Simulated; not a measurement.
## Run report: EuSe, single-point calculation

EuSe (2 atoms in the cell), computed with DFT, LDA, PAW with the program's default frozen-core files, scalar-relativistic.

The structure derives from an entry of the Crystallography Open Database. The run did not end well. It belongs to a series of runs on one base structure; here: total moment held at 2.79 μB, PAW files. Figures and captions count atoms from 1; the log counts them from 0 in places.

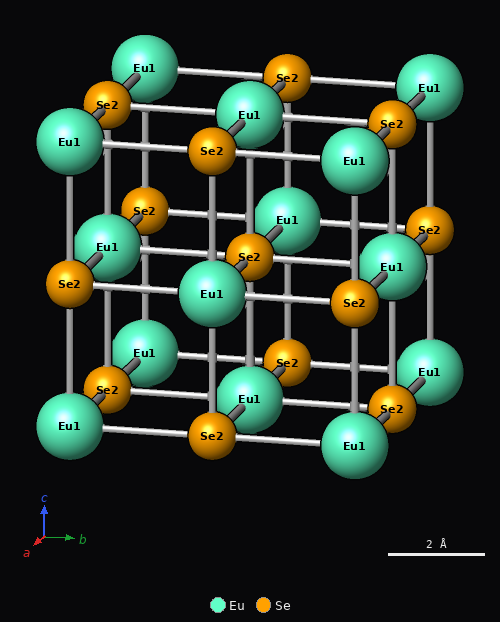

*The structure (ball-and-stick view of the cell 4 times as large as that of the calculation, set on its symmetry axes, seen slightly off an axis; atoms are numbered from 1 in the order of the input).*

**The input**
```yaml
crystal:
  lattice:
    - [0.0, 3.0955, 3.0955]
    - [3.0955, 0.0, 3.0955]
    - [3.0955, 3.0955, 0.0]
  atoms:
    - { symbol: Eu, position: [0.0, 0.0, 0.0], spin: 2.79 }
    - { symbol: Se, position: [0.5, 0.5, 0.5] }
magnetization:
  spin_polarized: true
  initial_magnetization: 2.79
  spin_locking: { lock_magnetization: hard }
kpoints:
  mp_grid: { grid: [11, 11, 11] }
scf:
  occupations: { method: fermi_dirac, width: 0.05 }
hamiltonian:
  xc: lda
  pseudopotentials: { kind: paw }
output:
  forces: true
  stress: true
  eigenvalues: true
```

Hardware: 1 thread of Arm Neoverse V2, 24 GiB of memory available, shared host.

Command:
```bash
dft run input.yaml --threads 1 --pin off --max-ram 3072MiB --backend cpu --events-out ev --progress --plain --runs-dir out
```

**Log**
```
Warning: where an SCF of this run starts from atoms to list the orders of its open shells, Eu (site 0, from 0) starts with 6.32 μB on its 4f shell, in the place of the 2.79 μB that the deck gives it: an open f shell starts with all that it can hold by Hund's first rule. To start from spheres of the given moment, type scf.initial_density.shell_occupations: []
Warning: output.stress: scf.convergence.dr2_threshold = 1e-7 eV (the SCF's general default) is looser than the 2e-10 eV advised for a printed stress (1e-10 eV for each atom of the cell: 2). What an SCF threshold leaves in a stress goes as its square root, and in the free energy as the threshold itself, and one threshold admits the most on a small cell: of the crystals measured, under no hybrid functional and no lock of the moments, on runs that ended without the residual-converged pass, on stresses that held no estimate of that error, the worst erred by over 100 MPa in a component at 1e-7 eV an atom and by under 5 at 1e-10. Set scf.convergence.dr2_threshold to 2e-10 eV or tighter. The threshold is an SCF's pass mark: one that does not reach it within its budget of iterations ends unconverged, or closes short of it on a stop that the run arms, and scf.convergence.dr2_threshold's page says what that costs each kind of run
band count auto-derived: 24 (N_el = 33.0; filled up to band 18; 22 by the electrons, moments and atoms)
Engine: dft, aarch64-unknown-linux-gnu
Pseudopotentials: kind: paw
Pseudopotential: Eu, paw, valence charge 17, recommended cutoff 420 eV (normal), Eu.paw
Pseudopotential: Se, paw, valence charge 16, recommended cutoff 420 eV (normal), Se.paw
Functional definition: SPW92
  exchange = slater_x
  correlation = pw_c
Crystal: 2 atoms, lattice volume = 59.323 Å³
Basis set: ecut = 420 eV, 1211 PW (Γ)
Bands: 24, of which v1, the nominal top of the filled ones, is band 17 counted from 1 (16 counted from 0)
Symmetry: 48 space group operations
Space group: Fm-3m (ITA 225), of the structure as read, at distance tolerance 3.9e-5 Å
Magnetic group: BNS 225.116 (UNI 1618), of the structure as read, at distance tolerance 3.9e-5 Å
k-points: 56 of 1331
Non-local potential: Eu, projectors of the file, l = 0: 3, l = 1: 2, l = 2: 2, l = 3: 3
Non-local potential: Se, projectors of the file, l = 0: 2, l = 1: 2, l = 2: 3, l = 3: 1
PAW form: soft (Blöchl's): semilocal exchange-correlation on the pseudo side does not see the compensation charge
PAW frozen core: Eu, regenerated for the run's functional, and the local potential with it (the file was generated under x = pbe(κ = 0.804, μ = 0.2195149727645171), c = pbe(β = 0.06672455060314922))
PAW frozen core: Se, regenerated for the run's functional, and the local potential with it (the file was generated under x = pbe(κ = 0.804, μ = 0.2195149727645171), c = pbe(β = 0.06672455060314922))
PAW one-centre angular grid: Eu, 590 points (default); XC on 64 Gauss nodes
PAW one-centre angular grid: Se, 590 points (default); XC on 64 Gauss nodes
Initial density: superposition of atomic densities (chi_scale 0.1, normalization cell)
Starting moments: Σ|m| = 2.79 μB on 1 of 2 sites
Initial wavefunctions: pseudopotential atomic-orbital guess
Functional: x = slater, c = lda
iter 1 solved again at ethr=1.48e-3 eV; its pass at ethr=3.10e-3 eV (dr2=4.89e-1 eV) is discarded
SCF iter   1: F=—  HF=-13949.109167 eV  |F-HF|=—  |Δ(HF+E_count)|=         —  Δρ=1.68e-1 (↑1.65e-1 ↓1.68e-1)  dr2=4.89e-1  dr2_m=1.50e1  M=2.790 μB ∫|m|=3.767 μB  β_m=0.30  ethr=1.48e-3  ⟨swp⟩=1.0  Hψ=14097  notcnv=0
preconditioner: auto → Kerker (q_TF=auto, 2.474 Å⁻¹)  [metal: Δε(μ)=0.001 eV  Ē_g=6.176 eV  σ=0.050 eV  W_gap=0.01  n_scr=14 (ndim 8)  ℏωp=18.7 eV  f_vac=0.000  D(μ)=22.04/eV (n_scr^D=536)]
spin=Collinear: Kerker preconditioning applied to the charge; magnetization (m = ρ↑ − ρ↓) channel mixes plain (no charge-response kernel on spin).
SCF iter   2: F=—  HF=-13948.395554 eV  |F-HF|=—  |Δ(HF+E_count)|=   7.14e-1  Δρ=1.20e-1 (↑1.17e-1 ↓1.20e-1)  dr2=2.75e-1  dr2_m=7.57e0  M=2.790 μB ∫|m|=3.726 μB  β_m=0.65  ethr=1.48e-3  ⟨swp⟩=2.0  Hψ=3164  notcnv=0
SCF iter   3: F=—  HF=-13947.776643 eV  |F-HF|=—  |Δ(HF+E_count)|=   6.19e-1  Δρ=6.30e-3 (↑2.94e-3 ↓6.30e-3)  dr2=4.63e-2  dr2_m=2.36e-3  M=2.790 μB ∫|m|=3.569 μB  β_m=0.71  ethr=8.33e-4  ⟨swp⟩=2.7  Hψ=5602  notcnv=0
SCF iter   4: F=—  HF=-13948.956771 eV  |F-HF|=—  |Δ(HF+E_count)|=         —  Δρ=2.79e-2 (↑2.79e-2 ↓2.73e-2)  dr2=7.95e-3  dr2_m=4.13e-1  M=2.790 μB ∫|m|=3.601 μB  β_m=1.00  ethr=1.40e-4  ⟨swp⟩=2.9  Hψ=5504  notcnv=0
Mixer restart at iter 4: flushing history
SCF iter   5: F=—  HF=-13947.954994 eV  |F-HF|=—  |Δ(HF+E_count)|=    1.00e0  Δρ=5.21e-3 (↑2.42e-3 ↓5.21e-3)  dr2=3.23e-2  dr2_m=1.71e-3  M=2.790 μB ∫|m|=3.574 μB  β_m=0.71  ethr=1.52e-4  ⟨swp⟩=3.0  Hψ=5607  notcnv=0
SCF iter   6: F=—  HF=-13947.962245 eV  |F-HF|=—  |Δ(HF+E_count)|=   7.25e-3  Δρ=2.96e-3 (↑2.96e-3 ↓9.27e-4)  dr2=4.25e-3  dr2_m=1.06e-3  M=2.790 μB ∫|m|=3.571 μB  β_m=0.60  ethr=9.79e-5  ⟨swp⟩=3.0  Hψ=5778  notcnv=0
SCF iter   7: F=—  HF=-13947.954802 eV  |F-HF|=—  |Δ(HF+E_count)|=   7.44e-3  Δρ=1.70e-3 (↑5.89e-4 ↓1.70e-3)  dr2=3.33e-3  dr2_m=3.96e-4  M=2.790 μB ∫|m|=3.564 μB  β_m=0.80  ethr=1.29e-5  ⟨swp⟩=2.5  Hψ=5327  notcnv=0
SCF iter   8: F=—  HF=-13947.955523 eV  |F-HF|=—  |Δ(HF+E_count)|=   7.21e-4  Δρ=3.87e-4 (↑2.28e-4 ↓3.87e-4)  dr2=3.05e-4  dr2_m=2.00e-5  M=2.790 μB ∫|m|=3.553 μB  β_m=0.85  ethr=1.01e-5  ⟨swp⟩=2.0  Hψ=4614  notcnv=0
SCF iter   9: F=—  HF=-13947.955471 eV  |F-HF|=—  |Δ(HF+E_count)|=   5.17e-5  Δρ=8.65e-5 (↑8.29e-5 ↓8.65e-5)  dr2=2.36e-5  dr2_m=1.68e-7  M=2.790 μB ∫|m|=3.551 μB  β_m=0.78  ethr=9.23e-7  ⟨swp⟩=2.0  Hψ=4849  notcnv=0
SCF iter  10: F=—  HF=-13947.955456 eV  |F-HF|=—  |Δ(HF+E_count)|=   1.55e-5  Δρ=8.28e-5 (↑3.26e-5 ↓8.28e-5)  dr2=5.46e-6  dr2_m=7.87e-7  M=2.790 μB ∫|m|=3.551 μB  β_m=0.89  ethr=7.16e-8  ⟨swp⟩=2.0  Hψ=4317  notcnv=0
SCF iter  11: F=—  HF=-13947.955466 eV  |F-HF|=—  |Δ(HF+E_count)|=         —  Δρ=2.29e-5 (↑1.21e-5 ↓2.29e-5)  dr2=2.76e-7  dr2_m=1.22e-7  M=2.790 μB ∫|m|=3.552 μB  β_m=1.00  ethr=1.65e-8  ⟨swp⟩=2.0  Hψ=4259  notcnv=0
Mixer restart at iter 11: flushing history
SCF iter  12: F=—  HF=-13959.175283 eV  |F-HF|=—  |Δ(HF+E_count)|=         —  Δρ=2.20e-1 (↑2.20e-1 ↓1.93e-1)  dr2=3.33e0  dr2_m=2.29e1  M=2.790 μB ∫|m|=9.240 μB  β_m=1.00  ethr=1.52e-4  ⟨swp⟩=5.3  Hψ=8344  notcnv=0  defer=6
Mixer restart at iter 12: flushing history
SCF iter  13: F=—  HF=-13949.830625 eV  |F-HF|=—  |Δ(HF+E_count)|=         —  Δρ=2.21e-1 (↑2.21e-1 ↓1.75e-1)  dr2=3.38e0  dr2_m=2.11e1  M=2.790 μB ∫|m|=3.923 μB  β_m=0.89  ethr=1.52e-4  ⟨swp⟩=5.5  Hψ=9277  notcnv=0  defer=100
Mixer restart at iter 13: flushing history
SCF iter  14: F=—  HF=-13948.818648 eV  |F-HF|=—  |Δ(HF+E_count)|=    1.01e0  Δρ=4.74e-2 (↑1.24e-2 ↓4.74e-2)  dr2=7.38e-1  dr2_m=3.94e-1  M=2.790 μB ∫|m|=3.594 μB  β_m=0.93  ethr=1.52e-4  ⟨swp⟩=4.8  Hψ=10633  notcnv=1  defer=10
SCF iter  15: F=—  HF=-13949.160468 eV  |F-HF|=—  |Δ(HF+E_count)|=   3.42e-1  Δρ=4.48e-2 (↑4.48e-2 ↓2.26e-2)  dr2=2.37e0  dr2_m=7.21e-2  M=2.790 μB ∫|m|=3.554 μB  β_m=0.70  ethr=1.52e-4  ⟨swp⟩=5.4  Hψ=10355  notcnv=0  defer=7
SCF iter  16: F=—  HF=-13947.961196 eV  |F-HF|=—  |Δ(HF+E_count)|=    1.20e0  Δρ=2.63e-3 (↑2.37e-3 ↓2.63e-3)  dr2=1.57e-2  dr2_m=1.30e-3  M=2.790 μB ∫|m|=3.564 μB  β_m=0.69  ethr=1.52e-4  ⟨swp⟩=4.8  Hψ=8619  notcnv=0  defer=3
SCF iter  17: F=—  HF=-13947.955804 eV  |F-HF|=—  |Δ(HF+E_count)|=   5.39e-3  Δρ=1.29e-3 (↑1.25e-3 ↓1.29e-3)  dr2=3.82e-3  dr2_m=9.10e-5  M=2.790 μB ∫|m|=3.567 μB  β_m=0.79  ethr=4.74e-5  ⟨swp⟩=2.0  Hψ=6241  notcnv=0
SCF iter  18: F=—  HF=-13947.955102 eV  |F-HF|=—  |Δ(HF+E_count)|=   7.02e-4  Δρ=7.37e-4 (↑4.36e-4 ↓7.37e-4)  dr2=2.41e-4  dr2_m=1.41e-4  M=2.790 μB ∫|m|=3.564 μB  β_m=0.87  ethr=1.16e-5  ⟨swp⟩=2.0  Hψ=5394  notcnv=0
SCF iter  19: F=—  HF=-13947.955316 eV  |F-HF|=—  |Δ(HF+E_count)|=   2.14e-4  Δρ=3.28e-4 (↑1.44e-4 ↓3.28e-4)  dr2=1.28e-4  dr2_m=5.47e-6  M=2.790 μB ∫|m|=3.558 μB  β_m=0.94  ethr=7.29e-7  ⟨swp⟩=2.5  Hψ=3797  notcnv=0
SCF iter  20: F=—  HF=-13947.955459 eV  |F-HF|=—  |Δ(HF+E_count)|=   1.43e-4  Δρ=1.37e-4 (↑1.05e-4 ↓1.37e-4)  dr2=4.17e-5  dr2_m=1.88e-7  M=2.790 μB ∫|m|=3.554 μB  β_m=0.97  ethr=3.87e-7  ⟨swp⟩=2.0  Hψ=4316  notcnv=0
SCF iter  21: F=—  HF=-13947.955460 eV  |F-HF|=—  |Δ(HF+E_count)|=   1.80e-6  Δρ=3.83e-5 (↑3.83e-5 ↓3.78e-5)  dr2=6.59e-7  dr2_m=6.88e-7  M=2.790 μB ∫|m|=3.551 μB  β_m=0.97  ethr=1.26e-7  ⟨swp⟩=2.0  Hψ=4259  notcnv=0
SCF iter  22: F=—  HF=-13947.955466 eV  |F-HF|=—  |Δ(HF+E_count)|=         —  Δρ=3.10e-5 (↑6.72e-6 ↓3.10e-5)  dr2=5.48e-7  dr2_m=1.18e-7  M=2.790 μB ∫|m|=3.552 μB  ethr=2.00e-9  ⟨swp⟩=2.0  Hψ=4063  notcnv=0
Mixer restart at iter 22: flushing history
SCF iter  23: F=—  HF=-13947.955466 eV  |F-HF|=—  |Δ(HF+E_count)|=         —  Δρ=2.22e-5 (↑1.22e-5 ↓2.22e-5)  dr2=2.69e-7  dr2_m=1.17e-7  M=2.790 μB ∫|m|=3.552 μB  β_m=0.97  ethr=8.36e-10  ⟨swp⟩=6.7  Hψ=11255  notcnv=0
SCF iter  24: F=—  HF=-13950.207206 eV  |F-HF|=—  |Δ(HF+E_count)|=         —  Δρ=2.65e-2 (↑2.65e-2 ↓2.38e-2)  dr2=3.81e-3  dr2_m=3.41e-1  M=2.790 μB ∫|m|=3.375 μB  β_m=1.00  ethr=8.16e-10  ⟨swp⟩=2.0  Hψ=5483  notcnv=0
Mixer restart at iter 24: flushing history
SCF iter  25: F=—  HF=-13947.879602 eV  |F-HF|=—  |Δ(HF+E_count)|=    2.33e0  Δρ=4.47e-3 (↑1.70e-3 ↓4.47e-3)  dr2=1.80e-2  dr2_m=1.10e-3  M=2.790 μB ∫|m|=3.332 μB  β_m=0.97  ethr=1.52e-4  ⟨swp⟩=2.9  Hψ=4998  notcnv=0
SCF iter  26: F=—  HF=-13947.890581 eV  |F-HF|=—  |Δ(HF+E_count)|=   1.10e-2  Δρ=4.66e-3 (↑4.66e-3 ↓2.81e-3)  dr2=2.44e-2  dr2_m=5.11e-4  M=2.790 μB ∫|m|=3.332 μB  β_m=0.54  ethr=5.45e-5  ⟨swp⟩=3.0  Hψ=6406  notcnv=0
SCF iter  27: F=—  HF=-13947.874487 eV  |F-HF|=—  |Δ(HF+E_count)|=   1.61e-2  Δρ=1.26e-3 (↑1.26e-3 ↓2.85e-4)  dr2=6.51e-4  dr2_m=2.28e-4  M=2.790 μB ∫|m|=3.328 μB  β_m=0.85  ethr=5.45e-5  ⟨swp⟩=2.5  Hψ=5035  notcnv=0
SCF iter  28: F=—  HF=-13947.873632 eV  |F-HF|=—  |Δ(HF+E_count)|=         —  Δρ=1.49e-4 (↑8.01e-5 ↓1.49e-4)  dr2=5.28e-5  dr2_m=1.43e-6  M=2.790 μB ∫|m|=3.322 μB  ethr=1.97e-6  ⟨swp⟩=2.0  Hψ=4869  notcnv=0
Mixer restart at iter 28: flushing history
SCF iter  29: F=—  HF=-13947.955467 eV  |F-HF|=—  |Δ(HF+E_count)|=         —  Δρ=1.16e-5 (↑5.35e-6 ↓1.16e-5)  dr2=8.70e-8  dr2_m=2.76e-8  M=2.790 μB ∫|m|=3.552 μB  β_m=0.85  ethr=8.16e-10  ⟨swp⟩=6.8  Hψ=11272  notcnv=0
SCF iter  30: F=—  HF=-13947.955467 eV  |F-HF|=—  |Δ(HF+E_count)|=   1.03e-7  Δρ=1.02e-5 (↑2.49e-6 ↓1.02e-5)  dr2=5.40e-8  dr2_m=1.63e-8  M=2.790 μB ∫|m|=3.552 μB  β_m=0.93  ethr=2.64e-10  ⟨swp⟩=2.6  Hψ=5134  notcnv=0
SCF iter  31: F=—  HF=-13948.864361 eV  |F-HF|=—  |Δ(HF+E_count)|=         —  Δρ=2.80e-2 (↑2.80e-2 ↓2.78e-2)  dr2=2.78e-4  dr2_m=4.24e-1  M=2.790 μB ∫|m|=3.464 μB  β_m=1.00  ethr=1.64e-10  ⟨swp⟩=2.0  Hψ=4817  notcnv=0
Mixer restart at iter 31: flushing history
SCF iter  32: F=—  HF=-13947.852485 eV  |F-HF|=—  |Δ(HF+E_count)|=    1.01e0  Δρ=2.61e-3 (↑1.63e-3 ↓2.61e-3)  dr2=5.19e-3  dr2_m=1.03e-3  M=2.790 μB ∫|m|=3.460 μB  β_m=0.93  ethr=1.52e-4  ⟨swp⟩=3.1  Hψ=5211  notcnv=0
SCF iter  33: F=—  HF=-13947.856748 eV  |F-HF|=—  |Δ(HF+E_count)|=   4.26e-3  Δρ=2.16e-3 (↑2.16e-3 ↓1.11e-3)  dr2=4.42e-3  dr2_m=2.14e-4  M=2.790 μB ∫|m|=3.459 μB  β_m=0.65  ethr=1.57e-5  ⟨swp⟩=2.6  Hψ=5592  notcnv=0
SCF iter  34: F=—  HF=-13947.852420 eV  |F-HF|=—  |Δ(HF+E_count)|=         —  Δρ=7.08e-4 (↑2.81e-4 ↓7.08e-4)  dr2=1.86e-4  dr2_m=1.17e-4  M=2.790 μB ∫|m|=3.455 μB  ethr=1.34e-5  ⟨swp⟩=2.0  Hψ=5124  notcnv=0
Mixer restart at iter 34: flushing history
SCF iter  35: F=—  HF=-13947.955467 eV  |F-HF|=—  |Δ(HF+E_count)|=         —  Δρ=3.70e-6 (↑3.70e-6 ↓2.56e-6)  dr2=5.49e-9  dr2_m=4.22e-9  M=2.790 μB ∫|m|=3.552 μB  β_m=0.70  ethr=1.64e-10  ⟨swp⟩=6.7  Hψ=11258  notcnv=0
SCF iter  36: F=—  HF=-13947.955467 eV  |F-HF|=—  |Δ(HF+E_count)|=   2.23e-9  Δρ=6.13e-6 (↑1.31e-6 ↓6.13e-6)  dr2=2.98e-8  dr2_m=3.42e-9  M=2.790 μB ∫|m|=3.552 μB  β_m=0.67  ethr=1.66e-11  ⟨swp⟩=2.1  Hψ=5726  notcnv=0
SCF iter  37: F=—  HF=-13947.955467 eV  |F-HF|=—  |Δ(HF+E_count)|=   1.22e-8  Δρ=3.37e-6 (↑1.53e-6 ↓3.37e-6)  dr2=4.38e-9  dr2_m=2.90e-9  M=2.790 μB ∫|m|=3.552 μB  β_m=0.83  ethr=1.66e-11  ⟨swp⟩=2.1  Hψ=4267  notcnv=0
SCF iter  38: F=-13947.955467 eV  HF=-13947.955467 eV  |F-HF|=1.26e-9  |Δ(HF+E_count)|=   1.34e-8  Δρ=5.55e-7 (↑4.53e-7 ↓5.55e-7)  dr2=6.19e-10  dr2_m=4.10e-11  M=2.790 μB ∫|m|=3.553 μB  ethr=1.33e-11  ⟨swp⟩=2.0  Hψ=9080  notcnv=0
SCF 1 converged in 38 iterations: F = -13947.955467 eV  dr2 = 6.19e-10
  greatest PAW one-centre occupation: 1.000 electrons in one spin orbital (limit 2), on the Se atom at site 1 (counted from 0), in its partial waves of l = 2
Symmetry: 16 space group operations
k-points: 126 of 1331
Initial density: read from a saved state, or passed on in memory by an earlier SCF of this step, an earlier step, the calling program or the single point that the run made first
Starting moments: Σ|m| = 2.79 μB on 1 of 2 sites; this step starts from the density that it was given
Initial wavefunctions: those read from a saved state, or passed on in memory by an earlier step or the calling program
iter 1 solved again at ethr=1.88e-12 eV; its pass at ethr=3.03e-6 eV (dr2=6.19e-10 eV) is discarded
SCF iter   1: F=—  HF=-13947.955467 eV  |F-HF|=—  |Δ(HF+E_count)|=         —  Δρ=5.56e-7 (↑4.53e-7 ↓5.56e-7)  dr2=6.19e-10  dr2_m=4.09e-11  M=2.790 μB ∫|m|=3.553 μB  ethr=1.88e-12  ⟨swp⟩=1.0  Hψ=34331  notcnv=0
preconditioner: auto → Kerker (q_TF=auto, 2.474 Å⁻¹)  [metal: Δε(μ)=0.004 eV  Ē_g=11.021 eV  σ=0.050 eV  W_gap=0.02  n_scr=14 (ndim 8)  ℏωp=22.1 eV  f_vac=0.000  D(μ)=17.79/eV (n_scr^D=410)]
spin=Collinear: Kerker preconditioning applied to the charge; magnetization (m = ρ↑ − ρ↓) channel mixes plain (no charge-response kernel on spin).
SCF iter   2: F=—  HF=-13948.283260 eV  |F-HF|=—  |Δ(HF+E_count)|=   3.28e-1  Δρ=6.43e-3 (↑4.50e-3 ↓6.43e-3)  dr2=6.20e-2  dr2_m=1.10e-3  M=2.790 μB ∫|m|=3.479 μB  ethr=9.29e-6  ⟨swp⟩=1.5  Hψ=36329  notcnv=0
SCF iter   3: F=—  HF=-13948.276169 eV  |F-HF|=—  |Δ(HF+E_count)|=   7.09e-3  Δρ=1.85e-3 (↑3.81e-4 ↓1.85e-3)  dr2=2.56e-3  dr2_m=3.58e-4  M=2.790 μB ∫|m|=3.400 μB  ethr=3.03e-6  ⟨swp⟩=1.0  Hψ=17838  notcnv=0
SCF iter   4: F=—  HF=-13948.275912 eV  |F-HF|=—  |Δ(HF+E_count)|=   2.57e-4  Δρ=1.65e-4 (↑9.42e-5 ↓1.65e-4)  dr2=5.69e-6  dr2_m=7.26e-6  M=2.790 μB ∫|m|=3.410 μB  ethr=3.03e-6  ⟨swp⟩=1.3  Hψ=14087  notcnv=0
SCF iter   5: F=—  HF=-13948.275912 eV  |F-HF|=—  |Δ(HF+E_count)|=   3.35e-7  Δρ=1.55e-5 (↑8.76e-6 ↓1.55e-5)  dr2=2.85e-7  dr2_m=1.06e-8  M=2.790 μB ∫|m|=3.409 μB  ethr=9.52e-8  ⟨swp⟩=1.1  Hψ=13280  notcnv=0
```

**What the run reported**

```tsv
quantity	value
outcome	stopped at the time limit
space group (tolerance 0.01 Å)	Fm-3m (225)
wall time	1.7 min
peak memory	1.1 GiB
```

The run was cut off by its time limit, so the output is incomplete. Warnings of the run: the SCF threshold is looser than advised for the printed stress.
